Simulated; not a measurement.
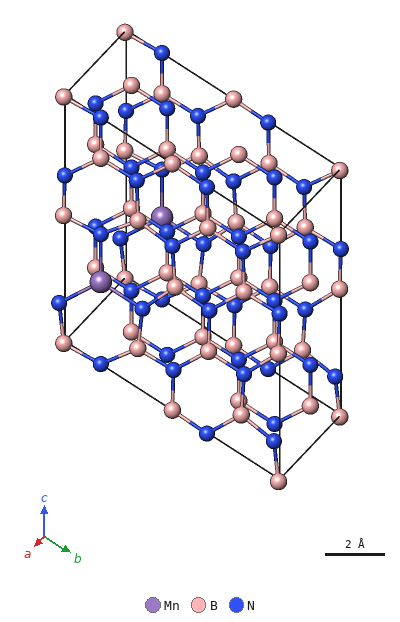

The input geometry (ball-and-stick view of the cell of the calculation, seen slightly off an axis). Near neighbours in the crystal (not all of them lie inside the picture): Mn has 3 N at 1.69 Å; B has 3 N at 1.42 to 1.45 Å; N has 2 B at 1.42 Å and 1 Mn at 1.69 Å; N has 3 B at 1.42 to 1.45 Å.

# Geometry relaxation of MnB$_{23}$N$_{24}$ (charge +1) (part 1 of 3)

MnB$_{23}$N$_{24}$ (defect cell, 48 atoms in the cell, total charge +1), computed with DFT PBE, scalar-relativistic, plane waves, PAW, spin-polarised.

The structure derives from a Materials Project entry. It belongs to a series of runs on one base structure; here: Mn on a B site (a), charge +1, atoms relaxed at the host's cell, started again with a moment of 1 μB.

## The program's output
```
Engine: dft, aarch64-unknown-linux-gnu
Pseudopotentials: kind: paw
Pseudopotential: Mn, paw, valence charge 15, recommended cutoff 420 eV (normal), Mn.paw
Pseudopotential: B, paw, valence charge 3, recommended cutoff 420 eV (normal), B.paw
Pseudopotential: N, paw, valence charge 5, recommended cutoff 420 eV (normal), N.paw
Functional definition: PBE
  parameter kappa = 0.804
  parameter beta = 0.06672455060314922
  exchange = pbe_x(kappa = kappa, mu = beta*pi^2/3)
  correlation = pbe_c(beta = beta)
Crystal: 48 atoms, lattice volume = 548.363 Å³
Basis set: ecut = 420 eV, 10725 PW (Γ), exchange–correlation on 120×120×120 points (8 copies of the dense FFT grid, shifted against one another)
Bands: 150, of which v1, the nominal top of the filled ones, is band 102 counted from 1 (101 counted from 0)
Symmetry: 12 space group operations
Space group: P-62m (ITA 189), of the structure as read, at distance tolerance 8.2e-5 Å
Magnetic group: BNS 189.221 (UNI 1451), of the structure as read, at distance tolerance 8.2e-5 Å
k-points: 6 of 27 (time reversal used)
Non-local potential: Mn, projectors of the file, l = 0: 3, l = 1: 2, l = 2: 3, l = 3: 1
Non-local potential: B, projectors of the file, l = 0: 2, l = 1: 2, l = 2: 1
Non-local potential: N, projectors of the file, l = 0: 2, l = 1: 2, l = 2: 1
PAW form: soft (Blöchl's): semilocal exchange-correlation on the pseudo side does not see the compensation charge
PAW one-centre angular grid: Mn, 590 points (default); XC on 64 Gauss nodes
PAW one-centre angular grid: B, 110 points (default); XC on 64 Gauss nodes
PAW one-centre angular grid: N, 110 points (default); XC on 64 Gauss nodes
Starting moments: Σ|m| = 1 μB on 1 of 48 sites
Initial wavefunctions: pseudopotential atomic-orbital guess
Functional: x = pbe(κ = 0.804, μ = 0.2195149727645171), c = pbe(β = 0.06672455060314922)
SCF iter   1: F=—  HF=-16791.078411 eV  |F-HF|=—  |Δ(HF+E_count)|=         —  Δρ=8.02e-2 (↑8.02e-2 ↓6.70e-2)  dr2=1.25e2  dr2_m=1.24e0  M=2.180 μB ∫|m|=2.181 μB  β_m=0.30  ethr=3.10e-3  ⟨swp⟩=7.0  Hψ=8625  notcnv=0  defer=239
Mixer restart at iter 1: flushing history
preconditioner: auto → Resta (q_TF=auto, 2.312 Å⁻¹)  ε∞=2.9  [insulator: Δε(μ)=0.138 eV  Ē_g=16.015 eV  σ=0.010 eV  W_gap=0.54  n_scr=108 (ndim 8)  ℏωp=22.1 eV  f_vac=0.098  D(μ)=112.18/eV (n_scr^D=2134)  ε∞_Penn≈2.9]
spin=Collinear: Resta preconditioning applied to the charge; magnetization (m = ρ↑ − ρ↓) channel mixes plain (no charge-response kernel on spin).
SCF iter   2: F=—  HF=-16770.551663 eV  |F-HF|=—  |Δ(HF+E_count)|=    2.05e1  Δρ=4.14e-2 (↑4.14e-2 ↓4.07e-2)  dr2=3.49e1  dr2_m=1.04e0  M=2.513 μB ∫|m|=2.516 μB  β_m=0.42  ethr=3.10e-3  ⟨swp⟩=3.0  Hψ=3511  notcnv=0  defer=508
SCF iter   3: F=—  HF=-16759.665417 eV  |F-HF|=—  |Δ(HF+E_count)|=    1.09e1  Δρ=2.92e-2 (↑2.92e-2 ↓2.05e-2)  dr2=1.45e1  dr2_m=2.50e-1  M=2.485 μB ∫|m|=2.594 μB  β_m=0.42  ethr=3.10e-3  ⟨swp⟩=3.0  Hψ=3337  notcnv=0  defer=528
SCF iter   4: F=—  HF=-16758.554403 eV  |F-HF|=—  |Δ(HF+E_count)|=    1.11e0  Δρ=1.38e-2 (↑9.55e-3 ↓1.38e-2)  dr2=1.76e0  dr2_m=2.82e-1  M=3.000 μB ∫|m|=3.072 μB  β_m=0.53  ethr=3.10e-3  ⟨swp⟩=3.1  Hψ=3343  notcnv=0  defer=526
SCF iter   5: F=—  HF=-16758.316848 eV  |F-HF|=—  |Δ(HF+E_count)|=   2.38e-1  Δρ=4.25e-3 (↑3.69e-3 ↓4.25e-3)  dr2=1.83e-1  dr2_m=4.43e-2  M=3.000 μB ∫|m|=3.200 μB  β_m=0.67  ethr=8.68e-4  ⟨swp⟩=3.6  Hψ=3136  notcnv=0  defer=512
SCF iter   6: F=—  HF=-16758.390803 eV  |F-HF|=—  |Δ(HF+E_count)|=         —  Δρ=4.34e-3 (↑1.44e-3 ↓4.34e-3)  dr2=1.18e-1  dr2_m=2.71e-2  M=3.000 μB ∫|m|=3.299 μB  β_m=0.67  ethr=9.01e-5  ⟨swp⟩=2.8  Hψ=2817  notcnv=0  defer=512
Mixer restart at iter 6: flushing history
SCF iter   7: F=—  HF=-16758.417577 eV  |F-HF|=—  |Δ(HF+E_count)|=   2.68e-2  Δρ=3.90e-3 (↑3.90e-3 ↓1.06e-3)  dr2=1.08e-1  dr2_m=1.17e-2  M=3.000 μB ∫|m|=3.333 μB  β_m=0.59  ethr=5.83e-5  ⟨swp⟩=3.0  Hψ=3338  notcnv=0  defer=512
SCF iter   8: F=—  HF=-16758.399639 eV  |F-HF|=—  |Δ(HF+E_count)|=   1.79e-2  Δρ=1.68e-3 (↑4.07e-4 ↓1.68e-3)  dr2=2.35e-2  dr2_m=3.11e-3  M=3.000 μB ∫|m|=3.331 μB  β_m=0.61  ethr=5.30e-5  ⟨swp⟩=3.0  Hψ=3219  notcnv=0  defer=512
SCF iter   9: F=—  HF=-16758.400762 eV  |F-HF|=—  |Δ(HF+E_count)|=   1.12e-3  Δρ=6.02e-4 (↑3.70e-4 ↓6.02e-4)  dr2=3.48e-3  dr2_m=5.68e-4  M=3.000 μB ∫|m|=3.346 μB  β_m=0.56  ethr=1.16e-5  ⟨swp⟩=3.0  Hψ=3191  notcnv=0  defer=512
SCF iter  10: F=—  HF=-16758.400625 eV  |F-HF|=—  |Δ(HF+E_count)|=   1.37e-4  Δρ=8.45e-5 (↑7.96e-5 ↓8.45e-5)  dr2=3.05e-4  dr2_m=8.57e-6  M=3.000 μB ∫|m|=3.352 μB  β_m=0.78  ethr=1.72e-6  ⟨swp⟩=2.3  Hψ=2560  notcnv=0  defer=510
SCF iter  11: F=—  HF=-16758.400661 eV  |F-HF|=—  |Δ(HF+E_count)|=   3.56e-5  Δρ=3.60e-5 (↑2.74e-5 ↓3.60e-5)  dr2=3.25e-5  dr2_m=3.78e-7  M=3.000 μB ∫|m|=3.354 μB  β_m=0.75  ethr=1.50e-7  ⟨swp⟩=2.0  Hψ=2836  notcnv=0  defer=510
SCF iter  12: F=—  HF=-16758.400657 eV  |F-HF|=—  |Δ(HF+E_count)|=   3.77e-6  Δρ=2.00e-5 (↑1.75e-5 ↓2.00e-5)  dr2=7.96e-6  dr2_m=1.07e-7  M=3.000 μB ∫|m|=3.354 μB  β_m=0.76  ethr=1.60e-8  ⟨swp⟩=2.0  Hψ=2610  notcnv=0  defer=510
SCF iter  13: F=-16758.400656 eV  HF=-16758.400657 eV  |F-HF|=1.42e-6  |Δ(HF+E_count)|=   4.07e-8  Δρ=9.15e-6 (↑9.15e-6 ↓8.50e-6)  dr2=1.92e-6  dr2_m=2.73e-8  M=3.000 μB ∫|m|=3.355 μB  ethr=3.92e-9  ⟨swp⟩=24.9  Hψ=21130  notcnv=0
SCF 1 converged in 13 iterations: F = -16758.400656 eV  dr2 = 1.92e-6
  greatest PAW one-centre occupation: 1.001 electrons in one spin orbital (limit 2), on the Mn atom at site 0 (counted from 0), in its partial waves of l = 1
relax step   1: F+E_penalty+E_count = -16758.40065554 eV  Δ(F+E_penalty+E_count) = +0.000e0 eV  max|allowed force component| = 1.158e-2 eV/Å  Δτ_max = 0.0000 Å  (13 SCF iters, dr2 threshold 1.56e-5 eV, accepted)
Initial density: handed on by an earlier stage of this run
Starting moments: Σ|m| = 1 μB on 1 of 48 sites; this step starts from the density that it was given
Initial wavefunctions: those handed on with the density
iter 1 solved again at ethr=2.49e-10 eV; its pass at ethr=3.10e-3 eV (dr2=5.05e-7 eV) is discarded
SCF iter   1: F=—  HF=-16758.400657 eV  |F-HF|=—  |Δ(HF+E_count)|=         —  Δρ=5.53e-6 (↑5.53e-6 ↓3.26e-6)  dr2=5.06e-7  dr2_m=3.09e-8  M=3.000 μB ∫|m|=3.354 μB  β_m=0.65  ethr=2.49e-10  ⟨swp⟩=1.0  Hψ=4248  notcnv=0
preconditioner: auto → Resta (q_TF=auto, 2.312 Å⁻¹)  ε∞=3.3  [insulator: Δε(μ)=0.524 eV  Ē_g=14.700 eV  σ=0.010 eV  W_gap=1.00  n_scr=108 (ndim 8)  ℏωp=22.1 eV  f_vac=0.237  D(μ)=0.00/eV (n_scr^D=0)  ε∞_Penn≈3.3]
spin=Collinear: Resta preconditioning applied to the charge; magnetization (m = ρ↑ − ρ↓) channel mixes plain (no charge-response kernel on spin).
SCF iter   2: F=—  HF=-16758.400657 eV  |F-HF|=—  |Δ(HF+E_count)|=   8.93e-8  Δρ=2.25e-6 (↑2.25e-6 ↓2.22e-6)  dr2=1.62e-7  dr2_m=5.95e-9  M=3.000 μB ∫|m|=3.354 μB  β_m=0.54  ethr=2.49e-10  ⟨swp⟩=2.0  Hψ=2972  notcnv=0
SCF iter   3: F=—  HF=-16758.400657 eV  |F-HF|=—  |Δ(HF+E_count)|=   2.73e-8  Δρ=2.70e-6 (↑2.70e-6 ↓2.62e-6)  dr2=2.15e-7  dr2_m=3.00e-9  M=3.000 μB ∫|m|=3.354 μB  β_m=0.72  ethr=7.98e-11  ⟨swp⟩=2.0  Hψ=2912  notcnv=0
SCF iter   4: F=-16758.400657 eV  HF=-16758.400657 eV  |F-HF|=2.46e-8  |Δ(HF+E_count)|=   5.63e-9  Δρ=1.17e-6 (↑1.17e-6 ↓1.07e-6)  dr2=2.68e-8  dr2_m=2.20e-10  M=3.000 μB ∫|m|=3.354 μB  ethr=4.93e-11  ⟨swp⟩=7.4  Hψ=10576  notcnv=0
SCF 2 converged in 4 iterations: F = -16758.400657 eV  dr2 = 2.68e-8
relax step   2: F+E_penalty+E_count = -16758.40065689 eV  Δ(F+E_penalty+E_count) = -1.343e-6 eV  max|allowed force component| = 1.149e-2 eV/Å  Δτ_max = 0.0000 Å  (4 SCF iters, accepted)
```

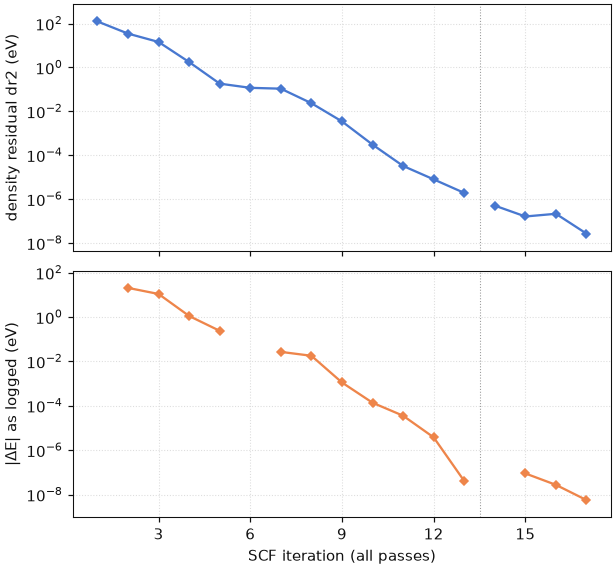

Convergence of the self-consistent field: density residual dr2 and size of the energy change against the SCF iteration. The dotted lines part the SCF passes of the relaxation: geometry steps, rejected trials and re-solves on a re-selected basis. The passes take 13 and 4 iterations.

```
SCF converged after 4 iterations
Magnetization: 3.0000 μB (103.0000 up, 100.0000 down)
Absolute magnetization: 3.3635 μB (∫|ρ↑−ρ↓|, with the PAW one-centre terms)
Spin contamination: 0.0482 ħ² per cell (⟨S²⟩ above its minimum at these occupations)
Per-site moments (μB) at R_I (Å): [(1.9706378889776472, 0.6958091730580831), (0.0020409145663490944, 0.5929794867478856), (0.0062331503732120834, 0.5848283116917542), (0.006233150373212042, 0.5848283116917538), (0.002040914566349088, 0.5929794867478841), (0.006233150373212213, 0.5848283116917531), (-7.908512060556837e-5, 0.5866509790258899), (0.0020409145663491204, 0.5929794867478847), (-7.908512060566091e-5, 0.5866509790258906), (0.006233150373211784, 0.5848283116917534), (0.00623315037321199, 0.5848283116917529), (0.00623315037321194, 0.5848283116917529), (6.32641452972226e-5, 0.5977339468577235), (3.516843888755896e-7, 0.5981936502415471), (6.326414529714469e-5, 0.5977339468577235), (6.326414529727489e-5, 0.597733946857724), (3.5168438891587483e-7, 0.5981936502415474), (6.550093313794572e-6, 0.5979525154147455), (3.51684388951123e-7, 0.5981936502415465), (6.550093313831837e-6, 0.5979525154147449), (3.5168438899721545e-7, 0.5981936502415468), (6.550093313843486e-6, 0.5979525154147453), (3.5168438889686513e-7, 0.598193650241547), (3.51684388939371e-7, 0.5981936502415465), (-0.0019738542667310194, 0.5876937000605865), (0.0009243537756378278, 0.5848283116917534), (-0.001973854266731109, 0.5876937000605874), (-0.0019738542667313724, 0.587693700060588), (0.0009243537756376648, 0.5848283116917531), (-0.0013068899692201662, 0.5929794867478856), (0.0009243537756376476, 0.5848283116917542), (-0.0013068899692204147, 0.5929794867478847), (0.0009243537756375363, 0.5848283116917538), (-0.0013068899692200992, 0.5929794867478841), (0.0009243537756376411, 0.5848283116917529), (0.0009243537756377865, 0.5848283116917529), (0.0010680762999278142, 0.5985776490654655), (6.46507839906882e-5, 0.5979525154147457), (0.00022365814746552114, 0.5977339468577235), (0.0010680762999277786, 0.5985776490654653), (0.00022365814746564102, 0.597733946857724), (0.0010680762999278125, 0.5985776490654653), (6.465078399067468e-5, 0.5979525154147455), (6.46507839906583e-5, 0.5979525154147449), (6.46507839907289e-5, 0.5979525154147451), (6.46507839906665e-5, 0.5979525154147457), (6.465078399075533e-5, 0.5979525154147453), (0.00022365814746546354, 0.5977339468577235)]
Free energy (F): -16758.400657 eV
Harris-Foulkes:  -16758.400657 eV  (|F-HF|=2.46e-8)
Internal energy: -16758.400657 eV  (E = F + TS)
E sigma→0 (E₀):  -16758.400657 eV
Fermi energy:    3.694123 eV
--- Per-component energies (eV) ---
  E_band       = -1257.750152
  E_kinetic    = 4651.197587
  E_local      = -15090.315523  (includes V_loc(G=0)·N_el)
  E_nonlocal   = 1618.787697
  E_hartree    = 5622.142661
  E_xc         = -2286.242932
  E_vxc        = -2841.626151  (∫ρ·V_xc dr)
  E_paw        = -6183.008748  (= ΣΔE_a)
  E_vpaw       = -840.071945  (= ΣTr[D̂ρ^β])
  E_aug_tail   = 0.002393  (compensation charges beyond the density's cutoff)
  E_ewald      = -5090.963792
  E_smearing   = -0.000000  (= −TS)
  E_closure    = -0.000000  (closes the sum)
  E_deformation_potential = 11.112010  (in the stress; not in F)
  Σ components = -16758.400657   (vs F -16758.400657, Δ=0.00e0)
--- Forces (eV/Å), atoms counted from 1 ---
  atom   1  Mn     0.00000000    -0.00000000     0.00000000
  atom   2  B     -0.00212019     0.00122409    -0.00000000
  atom   3  B      0.00201965    -0.00280704    -0.00000000
  atom   4  B     -0.00142114     0.00315258     0.00000000
  atom   5  B     -0.00000000    -0.00244818    -0.00000000
  atom   6  B      0.00142114     0.00315258     0.00000000
  atom   7  B      0.00000000     0.00000000    -0.00000000
  atom   8  B      0.00212019     0.00122409    -0.00000000
  atom   9  B      0.00000000     0.00000000     0.00000000
  atom  10  B      0.00344079    -0.00034555     0.00000000
  atom  11  B     -0.00344079    -0.00034555    -0.00000000
  atom  12  B     -0.00201965    -0.00280704     0.00000000
  atom  13  B     -0.00066316    -0.00038288     0.00000000
  atom  14  B     -0.00016460     0.00034968     0.00000000
  atom  15  B      0.00066316    -0.00038288     0.00000000
  atom  16  B      0.00000000     0.00076575     0.00000000
  atom  17  B      0.00022054    -0.00031739     0.00000000
  atom  18  B     -0.00039932     0.00023055     0.00000000
  atom  19  B     -0.00038513    -0.00003230    -0.00000000
  atom  20  B      0.00039932     0.00023055    -0.00000000
  atom  21  B     -0.00022054    -0.00031739    -0.00000000
  atom  22  B     -0.00000000    -0.00046109    -0.00000000
  atom  23  B      0.00016460     0.00034968    -0.00000000
  atom  24  B      0.00038513    -0.00003230     0.00000000
  atom  25  N      0.00898460     0.00518726     0.00000000
  atom  26  N      0.00072473    -0.00632817     0.00000000
  atom  27  N     -0.00898460     0.00518726    -0.00000000
  atom  28  N     -0.00000000    -0.01037452     0.00000000
  atom  29  N     -0.00511800     0.00379172     0.00000000
  atom  30  N      0.00994974    -0.00574448    -0.00000000
  atom  31  N      0.00584272     0.00253646     0.00000000
  atom  32  N     -0.00994974    -0.00574448    -0.00000000
  atom  33  N      0.00511800     0.00379172    -0.00000000
  atom  34  N      0.00000000     0.01148897     0.00000000
  atom  35  N     -0.00072473    -0.00632817     0.00000000
  atom  36  N     -0.00584272     0.00253646     0.00000000
  atom  37  N     -0.00000000    -0.00071120     0.00000000
  atom  38  N     -0.00026347    -0.00000374     0.00000000
  atom  39  N      0.00024284    -0.00014020     0.00000000
  atom  40  N      0.00061592     0.00035560     0.00000000
  atom  41  N      0.00000000     0.00028040     0.00000000
  atom  42  N     -0.00061592     0.00035560    -0.00000000
  atom  43  N     -0.00012849     0.00023004    -0.00000000
  atom  44  N      0.00026347    -0.00000374     0.00000000
  atom  45  N      0.00012849     0.00023004    -0.00000000
  atom  46  N      0.00013498    -0.00022630     0.00000000
  atom  47  N     -0.00013498    -0.00022630     0.00000000
  atom  48  N     -0.00024284    -0.00014020     0.00000000
  max |Σ_I F_I| component: 8.65e-18 eV/Å
--- Charged-cell corrections in eV (Makov–Payne, q = +1.000 e, ε = [5.463, 5.463, 2.135]) ---
  F (periodic)     = -16758.400657  (uncorrected; the corrections below are reported, never added to it)
  E_corr1          = +0.570504  (monopole, q²α_M/2ε̄L, of the cell on which ε is isotropic)
  F Makov-Payne    = -16757.830153  (F + E_corr1; no measured alignment; for a localised charge, not one spread in a band: unchecked)
  no potential alignment in this run, which stands beside a crystal: run the host's input off dft write-host-input, and read the two finished runs by dft place-levels (neither reads a slab, a wire or a sheet, whose cell leaves a vacuum)
--- Band table (eV; the first three rows and the last of 12) ---
```

The PBE relaxation behind this (48 atoms in its input) took 2.4 min of wall time on 4 threads of Arm Neoverse V1, with a peak memory of 2.2 GiB. Launch command: `dft run input.yaml --threads 4 --pin off --max-ram 8192MiB --backend cpu --events-out ev --progress --plain --runs-dir out`. The machine was shared, so the time is rough. The program was a development build.
